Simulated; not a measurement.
# Ca2SnO4: elastic constants, part 4 of 4

This session takes Ca2SnO4 and sets out to find the equilibrium cell, tighten the relaxation for response calculations and compute the elastic constants.

DFT PBEsol, scalar-relativistic, plane waves, PAW. The steps go on from the part before.

### 5 Strained cells: the elastic tensor

input.yaml reads:

```yaml
crystal:
  lattice:
    - [5.7290783642, 0.0, 0.0]
    - [0.0, 9.6657739491, 0.0]
    - [0.0, 0.0, 3.2641582496]
  atoms:
    - { symbol: Ca, position: [0.0711463679, 0.3182462769, 0.5] }
    - { symbol: Ca, position: [0.9288536321, 0.6817537231, 0.5] }
    - { symbol: Ca, position: [0.5711463679, 0.1817537231, 0.5] }
    - { symbol: Ca, position: [0.4288536321, 0.8182462769, 0.5] }
    - { symbol: Sn, position: [0.0, 0.0, 0.0] }
    - { symbol: Sn, position: [0.5, 0.5, 0.0] }
    - { symbol: O, position: [0.3637651287, 0.3055271603, 0.0] }
    - { symbol: O, position: [0.6362348713, 0.6944728397, 0.0] }
    - { symbol: O, position: [0.8637651287, 0.1944728397, 0.0] }
    - { symbol: O, position: [0.1362348713, 0.8055271603, 0.0] }
    - { symbol: O, position: [0.2293250095, 0.0485032609, 0.5] }
    - { symbol: O, position: [0.7706749905, 0.9514967391, 0.5] }
    - { symbol: O, position: [0.7293250095, 0.4514967391, 0.5] }
    - { symbol: O, position: [0.2706749905, 0.5485032609, 0.5] }
basis:
  ecutwfc: 420
kpoints:
  mp_grid: { grid: [4, 4, 8] }
hamiltonian:
  xc: pbesol
scf:
  occupations: { method: fixed }
output:
  forces: true
  stress: true
  eigenvalues: true
elastic:
  mode: relaxed_ion
  stencil: two_point
```

Started as:

```
dft run input.yaml --threads 4 --pin off --max-ram 12288MiB --backend cpu --events-out ev --progress --plain --runs-dir out
```

What it wrote:

```text
Warning: RAYON_NUM_THREADS=4 ignored (pool sized by the plan → 4); use --threads N
Engine: dft, x86_64-unknown-linux-gnu
Pseudopotentials: kind: paw
Pseudopotential: Ca, paw, valence charge 10, recommended cutoff 420 eV (normal), Ca.paw
Pseudopotential: Sn, paw, valence charge 14, recommended cutoff 420 eV (normal), Sn.paw
Pseudopotential: O, paw, valence charge 6, recommended cutoff 420 eV (normal), O.paw
Functional definition: PBEsol
  exchange = pbesol_x
  correlation = pbesol_c
Crystal: 14 atoms, lattice volume = 180.756 Å³
Basis set: ecut = 420 eV, 3545 PW (Γ), exchange–correlation on 80×144×48 points (8 copies of the dense FFT grid, shifted against one another)
Bands: 72, of which v1, the nominal top of the filled ones, is band 58 counted from 1 (57 counted from 0)
Symmetry: 8 space group operations
Space group: Pbam (ITA 55), of the structure as read, at distance tolerance 5.7e-5 Å
k-points: 45 of 128
Non-local potential: Ca, projectors of the file, l = 0: 3, l = 1: 2, l = 2: 2
Non-local potential: Sn, projectors of the file, l = 0: 2, l = 1: 2, l = 2: 2, l = 3: 2
Non-local potential: O, projectors of the file, l = 0: 2, l = 1: 2, l = 2: 1
PAW form: soft (Blöchl's): semilocal exchange-correlation on the pseudo side does not see the compensation charge
PAW frozen core: Ca, regenerated for the run's functional, and the local potential with it (the file was generated under x = pbe(κ = 0.804, μ = 0.2195149727645171), c = pbe(β = 0.06672455060314922))
PAW frozen core: Sn, regenerated for the run's functional, and the local potential with it (the file was generated under x = pbe(κ = 0.804, μ = 0.2195149727645171), c = pbe(β = 0.06672455060314922))
PAW frozen core: O, regenerated for the run's functional, and the local potential with it (the file was generated under x = pbe(κ = 0.804, μ = 0.2195149727645171), c = pbe(β = 0.06672455060314922))
PAW one-centre angular grid: Ca, 110 points (default); XC on 64 Gauss nodes
PAW one-centre angular grid: Sn, 590 points (default); XC on 64 Gauss nodes
PAW one-centre angular grid: O, 110 points (default); XC on 64 Gauss nodes
Initial density: superposition of atomic densities (neutral atoms: chi_scale 0, normalization atom), corrected by the library's trained network
Initial wavefunctions: pseudopotential atomic-orbital guess
Functional: x = pbesol(κ = 0.804, μ = 0.12345679012345678), c = pbesol(β = 0.046)
SCF iter   1: F=—  HF=-23576.912408 eV  |F-HF|=—  |Δ(HF+E_count)|=         —  Δρ=1.50e-2  dr2=3.35e-1  ethr=1.77e-3  ⟨swp⟩=5.0  Hψ=10922  notcnv=0  defer=521
preconditioner: auto → Resta (q_TF=auto, 2.534 Å⁻¹)  ε∞=3.6  [insulator: Δε(μ)=2.742 eV  Ē_g=17.758 eV  n_scr=48 (ndim 8)  ℏωp=28.7 eV  f_vac=0.040  ε∞_Penn≈3.6]
SCF iter   2: F=—  HF=-23576.828108 eV  |F-HF|=—  |Δ(HF+E_count)|=   8.43e-2  Δρ=3.39e-3  dr2=1.09e-2  ethr=2.88e-4  ⟨swp⟩=2.0  Hψ=5067  notcnv=0  defer=536
SCF iter   3: F=—  HF=-23576.825583 eV  |F-HF|=—  |Δ(HF+E_count)|=   2.53e-3  Δρ=1.20e-3  dr2=1.76e-3  ethr=9.40e-6  ⟨swp⟩=2.9  Hψ=4648  notcnv=0  defer=540
SCF iter   4: F=—  HF=-23576.825555 eV  |F-HF|=—  |Δ(HF+E_count)|=   2.75e-5  Δρ=3.31e-4  dr2=1.64e-4  ethr=1.52e-6  ⟨swp⟩=2.0  Hψ=5526  notcnv=0  defer=540
SCF iter   5: F=—  HF=-23576.825590 eV  |F-HF|=—  |Δ(HF+E_count)|=   3.46e-5  Δρ=2.64e-4  dr2=1.07e-4  ethr=1.41e-7  ⟨swp⟩=2.0  Hψ=4266  notcnv=0  defer=473
SCF iter   6: F=—  HF=-23576.825572 eV  |F-HF|=—  |Δ(HF+E_count)|=   1.80e-5  Δρ=3.24e-5  dr2=1.46e-6  ethr=9.21e-8  ⟨swp⟩=2.0  Hψ=4037  notcnv=0  defer=437
SCF iter   7: F=—  HF=-23576.825666 eV  |F-HF|=—  |Δ(HF+E_count)|=   9.49e-5  Δρ=9.96e-6  dr2=1.96e-7  ethr=1.26e-9  ⟨swp⟩=2.0  Hψ=5118  notcnv=0  defer=425
SCF iter   8: F=—  HF=-23576.825667 eV  |F-HF|=—  |Δ(HF+E_count)|=   1.75e-7  Δρ=2.90e-6  dr2=2.06e-8  ethr=1.69e-10  ⟨swp⟩=2.0  Hψ=5216  notcnv=0  defer=425
SCF iter   9: F=—  HF=-23576.825667 eV  |F-HF|=—  |Δ(HF+E_count)|=   3.58e-8  Δρ=8.88e-7  dr2=2.30e-9  ethr=1.78e-11  ⟨swp⟩=2.0  Hψ=5051  notcnv=0  defer=425
SCF iter  10: F=—  HF=-23576.825667 eV  |F-HF|=—  |Δ(HF+E_count)|=   3.05e-9  Δρ=1.95e-7  dr2=8.44e-11  ethr=1.98e-12  ⟨swp⟩=2.0  Hψ=4945  notcnv=0  defer=425
SCF iter  11: F=—  HF=-23576.825667 eV  |F-HF|=—  |Δ(HF+E_count)|=  4.37e-11  Δρ=1.19e-7  dr2=1.85e-11  ethr=7.28e-14 (applied; sched 1.00e-12)  ⟨swp⟩=2.0  Hψ=4801  notcnv=0  defer=425
SCF iter  12: F=—  HF=-23576.825667 eV  |F-HF|=—  |Δ(HF+E_count)|=  3.64e-12  Δρ=2.17e-8  dr2=7.19e-13  ethr=1.59e-14 (applied; sched 1.00e-12)  ⟨swp⟩=2.1  Hψ=4226  notcnv=0  defer=425
SCF iter  13: F=-23576.825667 eV  HF=-23576.825667 eV  |F-HF|=7.28e-12  |Δ(HF+E_count)|=  7.28e-12  Δρ=3.90e-9  dr2=2.42e-14  ethr=1.00e-12  ⟨swp⟩=17.8  Hψ=19777  notcnv=0
SCF 1 converged in 13 iterations: F = -23576.825667 eV  dr2 = 2.42e-14
relax step   1: F+E_penalty+E_count = -23576.82566669 eV  Δ(F+E_penalty+E_count) = +0.000e0 eV  max|allowed force component| = 4.825e-4 eV/Å  Δτ_max = 0.0000 Å  (13 SCF iters, accepted)
[... from here on, the SCF cycles and remarks between the steps are left out, and one step in 2 is shown ...]
relax step   2: F+E_penalty+E_count = -23576.82566672 eV  Δ(F+E_penalty+E_count) = -3.500e-8 eV  max|allowed force component| = 1.368e-4 eV/Å  Δτ_max = 0.0000 Å  (10 SCF iters, accepted)
relax step   1: F+E_penalty+E_count = -23576.82491649 eV  Δ(F+E_penalty+E_count) = +0.000e0 eV  max|allowed force component| = 1.709e-2 eV/Å  Δτ_max = 0.0000 Å  (12 SCF iters, accepted)
relax step   3: F+E_penalty+E_count = -23576.82497552 eV  Δ(F+E_penalty+E_count) = -9.415e-7 eV  max|allowed force component| = 5.489e-4 eV/Å  Δτ_max = 0.0002 Å  (9 SCF iters, accepted)
relax step   5: F+E_penalty+E_count = -23576.82497597 eV  Δ(F+E_penalty+E_count) = -2.178e-8 eV  max|allowed force component| = 3.017e-4 eV/Å  Δτ_max = 0.0001 Å  (8 SCF iters, accepted)
relax step   1: F+E_penalty+E_count = -23576.82509453 eV  Δ(F+E_penalty+E_count) = +0.000e0 eV  max|allowed force component| = 1.702e-2 eV/Å  Δτ_max = 0.0000 Å  (12 SCF iters, accepted)
relax step   3: F+E_penalty+E_count = -23576.82515575 eV  Δ(F+E_penalty+E_count) = -9.894e-8 eV  max|allowed force component| = 3.256e-4 eV/Å  Δτ_max = 0.0001 Å  (8 SCF iters, accepted)
relax step   1: F+E_penalty+E_count = -23576.82516108 eV  Δ(F+E_penalty+E_count) = +0.000e0 eV  max|allowed force component| = 3.404e-2 eV/Å  Δτ_max = 0.0000 Å  (11 SCF iters, accepted)
relax step   3: F+E_penalty+E_count = -23576.82533736 eV  Δ(F+E_penalty+E_count) = -1.381e-5 eV  max|allowed force component| = 1.265e-3 eV/Å  Δτ_max = 0.0006 Å  (10 SCF iters, accepted)
relax step   5: F+E_penalty+E_count = -23576.82533814 eV  Δ(F+E_penalty+E_count) = -3.464e-8 eV  max|allowed force component| = 1.149e-4 eV/Å  Δτ_max = 0.0000 Å  (8 SCF iters, accepted)
relax step   7: F+E_penalty+E_count = -23576.82533815 eV  Δ(F+E_penalty+E_count) = -2.026e-9 eV  max|allowed force component| = 5.722e-6 eV/Å  Δτ_max = 0.0000 Å  (7 SCF iters, accepted)
relax step   2: F+E_penalty+E_count = -23576.82519551 eV  Δ(F+E_penalty+E_count) = -1.585e-4 eV  max|allowed force component| = 8.940e-3 eV/Å  Δτ_max = 0.0027 Å  (10 SCF iters, accepted)
relax step   4: F+E_penalty+E_count = -23576.82520982 eV  Δ(F+E_penalty+E_count) = -1.540e-7 eV  max|allowed force component| = 2.988e-4 eV/Å  Δτ_max = 0.0002 Å  (9 SCF iters, accepted)
relax step   6: F+E_penalty+E_count = -23576.82520987 eV  Δ(F+E_penalty+E_count) = -1.364e-9 eV  max|allowed force component| = 6.932e-6 eV/Å  Δτ_max = 0.0000 Å  (7 SCF iters, accepted)
relax step   2: F+E_penalty+E_count = -23576.82503530 eV  Δ(F+E_penalty+E_count) = -2.535e-5 eV  max|allowed force component| = 1.541e-3 eV/Å  Δτ_max = 0.0007 Å  (10 SCF iters, accepted)
relax step   4: F+E_penalty+E_count = -23576.82503817 eV  Δ(F+E_penalty+E_count) = -9.576e-7 eV  max|allowed force component| = 6.824e-4 eV/Å  Δτ_max = 0.0004 Å  (9 SCF iters, accepted)
relax step   6: F+E_penalty+E_count = -23576.82503834 eV  Δ(F+E_penalty+E_count) = -7.043e-9 eV  max|allowed force component| = 6.059e-6 eV/Å  Δτ_max = 0.0000 Å  (7 SCF iters, accepted)
relax step   2: F+E_penalty+E_count = -23576.82513838 eV  Δ(F+E_penalty+E_count) = -2.728e-5 eV  max|allowed force component| = 7.341e-4 eV/Å  Δτ_max = 0.0010 Å  (10 SCF iters, accepted)
relax step   4: F+E_penalty+E_count = -23576.82513853 eV  Δ(F+E_penalty+E_count) = -6.767e-9 eV  max|allowed force component| = 3.022e-5 eV/Å  Δτ_max = 0.0000 Å  (7 SCF iters, accepted)
relax step   2: F+E_penalty+E_count = -23576.82550825 eV  Δ(F+E_penalty+E_count) = -1.004e-5 eV  max|allowed force component| = 1.841e-3 eV/Å  Δτ_max = 0.0006 Å  (9 SCF iters, accepted)
relax step   4: F+E_penalty+E_count = -23576.82551045 eV  Δ(F+E_penalty+E_count) = -2.486e-7 eV  max|allowed force component| = 2.370e-5 eV/Å  Δτ_max = 0.0001 Å  (8 SCF iters, accepted)
relax step   2: F+E_penalty+E_count = -23576.82551044 eV  Δ(F+E_penalty+E_count) = -1.223e-5 eV  max|allowed force component| = 1.063e-4 eV/Å  Δτ_max = 0.0009 Å  (9 SCF iters, accepted)
relax step   1: F+E_penalty+E_count = -23576.82540482 eV  Δ(F+E_penalty+E_count) = +0.000e0 eV  max|allowed force component| = 1.379e-2 eV/Å  Δτ_max = 0.0000 Å  (11 SCF iters, accepted)
relax step   3: F+E_penalty+E_count = -23576.82547299 eV  Δ(F+E_penalty+E_count) = -2.605e-5 eV  max|allowed force component| = 1.615e-4 eV/Å  Δτ_max = 0.0014 Å  (9 SCF iters, accepted)
relax step   1: F+E_penalty+E_count = -23576.82540482 eV  Δ(F+E_penalty+E_count) = +0.000e0 eV  max|allowed force component| = 1.379e-2 eV/Å  Δτ_max = 0.0000 Å  (11 SCF iters, accepted)
relax step   3: F+E_penalty+E_count = -23576.82547289 eV  Δ(F+E_penalty+E_count) = -1.186e-7 eV  max|allowed force component| = 7.812e-4 eV/Å  Δτ_max = 0.0002 Å  (8 SCF iters, accepted)
relax step   5: F+E_penalty+E_count = -23576.82547300 eV  Δ(F+E_penalty+E_count) = -1.179e-9 eV  max|allowed force component| = 3.157e-5 eV/Å  Δτ_max = 0.0000 Å  (7 SCF iters, accepted)
relax step   2: F+E_penalty+E_count = -23576.82547283 eV  Δ(F+E_penalty+E_count) = -2.567e-5 eV  max|allowed force component| = 8.774e-3 eV/Å  Δτ_max = 0.0015 Å  (12 SCF iters, accepted)
relax step   4: F+E_penalty+E_count = -23576.82548758 eV  Δ(F+E_penalty+E_count) = +1.243e-7 eV  max|allowed force component| = 1.672e-3 eV/Å  Δτ_max = 0.0002 Å  (10 SCF iters, rejected (line search))
relax step   6: F+E_penalty+E_count = -23576.82548832 eV  Δ(F+E_penalty+E_count) = -4.605e-8 eV  max|allowed force component| = 3.767e-5 eV/Å  Δτ_max = 0.0000 Å  (8 SCF iters, accepted)
relax step   2: F+E_penalty+E_count = -23576.82548711 eV  Δ(F+E_penalty+E_count) = -3.995e-5 eV  max|allowed force component| = 2.053e-3 eV/Å  Δτ_max = 0.0008 Å  (11 SCF iters, accepted)
relax step   4: F+E_penalty+E_count = -23576.82548831 eV  Δ(F+E_penalty+E_count) = -2.007e-7 eV  max|allowed force component| = 1.372e-4 eV/Å  Δτ_max = 0.0001 Å  (9 SCF iters, accepted)
relax step   6: F+E_penalty+E_count = -23576.82548832 eV  Δ(F+E_penalty+E_count) = -1.238e-8 eV  max|allowed force component| = 1.847e-5 eV/Å  Δτ_max = 0.0000 Å  (9 SCF iters, accepted)
[... 11 lines left out ...]
SCF 77 converged in 10 iterations: F = -23576.825488 eV  dr2 = 1.78e-15
SCF converged after 10 iterations
Free energy (F): -23576.825667 eV
Harris-Foulkes:  -23576.825667 eV  (|F-HF|=7.28e-12)
Internal energy: -23576.825667 eV  (E = F + TS)
E sigma→0 (E₀):  -23576.825667 eV
Fermi energy:    8.117784 eV
--- Per-component energies (eV) ---
  E_band       = -510.189325
  E_kinetic    = 2901.950568
  E_local      = -6676.534206  (includes V_loc(G=0)·N_el)
  E_nonlocal   = 589.318091
  E_hartree    = 2795.536432
  E_xc         = -1888.437734
  E_vxc        = -1630.195371  (∫ρ·V_xc dr)
  E_paw        = -12716.596032  (= ΣΔE_a)
  E_vpaw       = -1285.820718  (= ΣTr[D̂ρ^β])
  E_aug_tail   = 0.019447  (compensation charges beyond the density's cutoff)
  E_ewald      = -8583.409393
  E_core_change = 1.327160  (= ΣΔE_core)
  E_smearing   = -0.000000  (= −TS)
  E_closure    = 0.000000  (closes the sum)
  Σ components = -23576.825667   (vs F -23576.825667, Δ=0.00e0)
--- Forces (eV/Å), atoms counted from 1 ---
  atom   1  Ca     0.00002026    -0.00002716     0.00000000
  atom   2  Ca    -0.00002026     0.00002716     0.00000000
  atom   3  Ca     0.00002026     0.00002716     0.00000000
  atom   4  Ca    -0.00002026    -0.00002716     0.00000000
  atom   5  Sn    -0.00000000     0.00000000     0.00000000
  atom   6  Sn     0.00000000     0.00000000     0.00000000
  atom   7  O     -0.00003196    -0.00004630     0.00000000
  atom   8  O      0.00003196     0.00004630     0.00000000
  atom   9  O     -0.00003196     0.00004630     0.00000000
  atom  10  O      0.00003196    -0.00004630     0.00000000
  atom  11  O      0.00000981    -0.00001571     0.00000000
  atom  12  O     -0.00000981     0.00001571     0.00000000
  atom  13  O      0.00000981     0.00001571     0.00000000
  atom  14  O     -0.00000981    -0.00001571     0.00000000
  max |Σ_I F_I| component: 6.78e-21 eV/Å
--- Stress (GPa, compression-positive) ---
       -0.004431       0.000000       0.000000
        0.000000      -0.004869       0.000000
        0.000000       0.000000       0.003057
  P = ⅓ Tr σ = -0.0021 GPa (-0.021 kbar)
--- Band table (eV; the first three rows and the last of 45) ---
[... 4 lines left out ...]
--- Elastic constants: 6 strain directions × 2 members + reference (group order 8) ---
  dense FFT box of the reference and of every strained cell: 40×72×24
  strains applied: 11, 22, 33, 23, 13, 12; error gains: componentwise 1.00 (the most a stress slope's error grows in a printed constant), spectral 1.00 (1 for all six strains in a standard setting)
  reference relaxed by the batch: 3 steps; max|allowed force component| 4.82e-4 eV/Å at the deck's positions, 4.63e-5 at the last accepted step, 4.63e-5 by the solve of record
  largest displacement 3.5e-5 Å; the constants are those of the deck's cell at these positions:
  atoms:
    - { symbol: Ca, position: [0.07114666023896261, 0.31824548812437076, 0.5] }
    - { symbol: Ca, position: [0.9288533397610376, 0.6817545118756293, 0.5] }
    - { symbol: Ca, position: [0.5711466602389627, 0.18175451187562922, 0.5] }
    - { symbol: Ca, position: [0.42885333976103746, 0.8182454881243708, 0.5] }
    - { symbol: Sn, position: [7.920430154181827e-23, 2.503776880937327e-23, 0.0] }
    - { symbol: Sn, position: [0.5000000000000001, 0.5, 0.0] }
    - { symbol: O, position: [0.3637649561028551, 0.30552745765443073, 0.0] }
    - { symbol: O, position: [0.636235043897145, 0.6944725423455692, 0.0] }
    - { symbol: O, position: [0.8637649561028552, 0.19447254234556927, 0.0] }
    - { symbol: O, position: [0.13623504389714497, 0.8055274576544309, 0.0] }
    - { symbol: O, position: [0.22931984255928448, 0.048501287346189685, 0.5] }
    - { symbol: O, position: [0.7706801574407158, 0.9514987126538104, 0.5] }
    - { symbol: O, position: [0.7293198425592845, 0.4514987126538103, 0.5] }
    - { symbol: O, position: [0.2706801574407156, 0.5485012873461897, 0.5] }
  C = ∂σ_k/∂η_j (tension-positive GPa; Voigt order 11 22 33 23 13 12):
       251.012     86.763     59.726      0.000      0.000      0.000
        86.653    174.181     90.169      0.000      0.000      0.000
        59.724     90.078    254.127      0.000      0.000      0.000
         0.000      0.000      0.000     79.316      0.000      0.000
         0.000      0.000      0.000      0.000     49.168      0.000
         0.000      0.000      0.000      0.000      0.000     71.102
  reference stress σ⁰ (GPa):      0.004      0.005     -0.003     -0.000     -0.000     -0.000
  C* (energy form; C + prestress term) asymmetry max|C*_kj − C*_jk| = 1.101e-1 GPa — a small one proves nothing (zero by symmetry where the batch's group is 432, −43m or m−3m); a large one is finite-difference/SCF noise where every solve meets its electron count
  moduli (Voigt/Reuss/Hill, GPa): K = 128.05/126.25/127.15   G = 69.43/64.76/67.10   E = 171.18   ν = 0.276
  mechanically stable: yes (min eigenvalue of sym C = 49.17 GPa)
  strain η (Voigt 11):  stress-route row diagonal C_11 = 251.01 GPa, energy-path curvature d²(F+E_count+ΔE)/dδ²/Ω₀ = 251.02 GPa
         δ    σ_11 (GPa)             F (eV)   n_scf  n_hpsi   n_pw
    -2.000e-3      -0.5010      -23576.8249760      10   51302   3549   relax 6 steps, max|allowed force component| 1.46e-5 eV/Å
     2.000e-3       0.5031      -23576.8251558      10   51025   3567   relax 4 steps, max|allowed force component| 1.41e-5 eV/Å
  strain η (Voigt 22):  stress-route row diagonal C_22 = 174.18 GPa, energy-path curvature d²(F+E_count+ΔE)/dδ²/Ω₀ = 174.73 GPa
         δ    σ_22 (GPa)             F (eV)   n_scf  n_hpsi   n_pw
    -2.000e-3      -0.3450      -23576.8253382      10   51322   3550   relax 7 steps, max|allowed force component| 5.72e-6 eV/Å
     2.000e-3       0.3517      -23576.8252099      10   51213   3569   relax 6 steps, max|allowed force component| 6.93e-6 eV/Å
  strain η (Voigt 33):  stress-route row diagonal C_33 = 254.13 GPa, energy-path curvature d²(F+E_count+ΔE)/dδ²/Ω₀ = 255.22 GPa
         δ    σ_33 (GPa)             F (eV)   n_scf  n_hpsi   n_pw
    -2.000e-3      -0.5138      -23576.8250383      10   51212   3550   relax 6 steps, max|allowed force component| 6.06e-6 eV/Å
     2.000e-3       0.5027      -23576.8251385      10   51347   3568   relax 4 steps, max|allowed force component| 3.02e-5 eV/Å
  strain η (Voigt 23):  stress-route row diagonal C_44 = 79.32 GPa, energy-path curvature d²(F+E_count+ΔE)/dδ²/Ω₀ = 79.53 GPa
         δ    σ_23 (GPa)             F (eV)   n_scf  n_hpsi   n_pw
    -2.000e-3      -0.1586      -23576.8255104      10   61445   3559   relax 4 steps, max|allowed force component| 2.37e-5 eV/Å
     2.000e-3       0.1586      -23576.8255104      10   61485   3559   relax 3 steps, max|allowed force component| 3.37e-5 eV/Å
  strain η (Voigt 13):  stress-route row diagonal C_55 = 49.17 GPa, energy-path curvature d²(F+E_count+ΔE)/dδ²/Ω₀ = 49.44 GPa
         δ    σ_13 (GPa)             F (eV)   n_scf  n_hpsi   n_pw
    -2.000e-3      -0.0983      -23576.8254730      10   60754   3559   relax 4 steps, max|allowed force component| 4.84e-5 eV/Å
     2.000e-3       0.0983      -23576.8254730      10   61159   3559   relax 5 steps, max|allowed force component| 3.16e-5 eV/Å
  strain η (Voigt 12):  stress-route row diagonal C_66 = 71.10 GPa, energy-path curvature d²(F+E_count+ΔE)/dδ²/Ω₀ = 71.49 GPa
         δ    σ_12 (GPa)             F (eV)   n_scf  n_hpsi   n_pw
    -2.000e-3      -0.1422      -23576.8254883      10   57173   3559   relax 6 steps, max|allowed force component| 3.77e-5 eV/Å
     2.000e-3       0.1422      -23576.8254883      10   57097   3559   relax 6 steps, max|allowed force component| 1.85e-5 eV/Å
```

Run time: 12 min. Hardware: 4 threads of Intel Xeon Platinum 8375C at 2.90GHz (Ice Lake), shared host; peak memory 1.2 GiB.

Derived from the tensor and the density, 4.830 g/cm³, with v_l = √((B+4G/3)/ρ), v_t = √(G/ρ), v_m = [(2/v_t³+1/v_l³)/3]^(−1/3) and Θ = (ħ/k_B)·v_m·(6π²n/V)^(1/3):

| quantity | value |
| --- | --- |
| bulk modulus B | 127.1 GPa |
| shear modulus G | 67.1 GPa |
| B/G | 1.89 |
| universal anisotropy index | 0.38 |
| sound speeds v_l, v_t | 6697, 3727 m/s |
| Debye temperature Θ | 527 K |

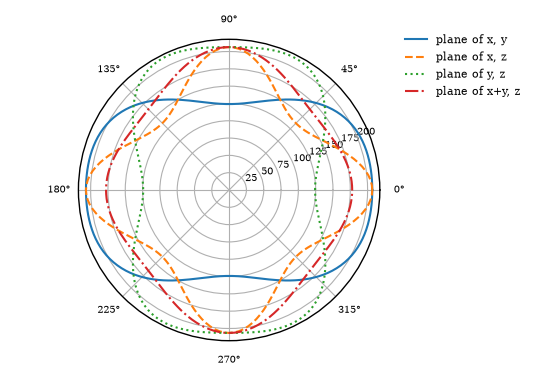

Young's modulus (GPa, as the radius) by direction in planes through the Cartesian axes; the angle runs from the first direction named to the second, and planes that repeat another are left out.

### 6 Outcome

This closing draws on all 4 parts. Changes of volume or cell count from the first structure of part 1.

```
                                                               quantity                                                                      value
                                                           relaxed cell  a = 5.729 Å, b = 9.666 Å, c = 3.264 Å, α = 90.00°, β = 90.00°, γ = 90.00°
                                                   space group (0.01 Å)                                                              Pbam (No. 55)
                                                                 volume                                                              12.91 Å³/atom
formation energy (elements from runs with the same settings, not shown)                                                              -2.58 eV/atom
                                            C11, C12, C44 (relaxed-ion)                                                            251, 87, 79 GPa
                                            C33, C13, C66 (relaxed-ion)                                                            254, 60, 71 GPa
                                           B, G, E (Hill) (relaxed-ion)                                                           127, 67, 171 GPa
                                            Poisson ratio (relaxed-ion)                                                                       0.28
                                                      Debye temperature                                                                      527 K
```

**Reading.** Relaxation lowered the volume by 0.9 %. The start is a reported cell, which holds thermal expansion that this zero-temperature run lacks. The tensor is positive definite (least eigenvalue 49 GPa), so the crystal resists every homogeneous strain. B/G = 1.89 lies over 1.75, which by Pugh's rule of thumb suggests ductile behaviour (a rule drawn from metals; insulators like this are brittle in practice); Young's modulus ranges from about 124 to 213 GPa with direction. Measured bulk modulus of Ca2SnO4: 125 GPa (300 K; powder; “High-Pressure Behavior of Ca2SnO4, Sr2SnO4, and Zn2SnO4”, 2024, pmc:10823467). This calculation gives 127 GPa (+1.7 %). The run is for a static lattice at zero temperature.
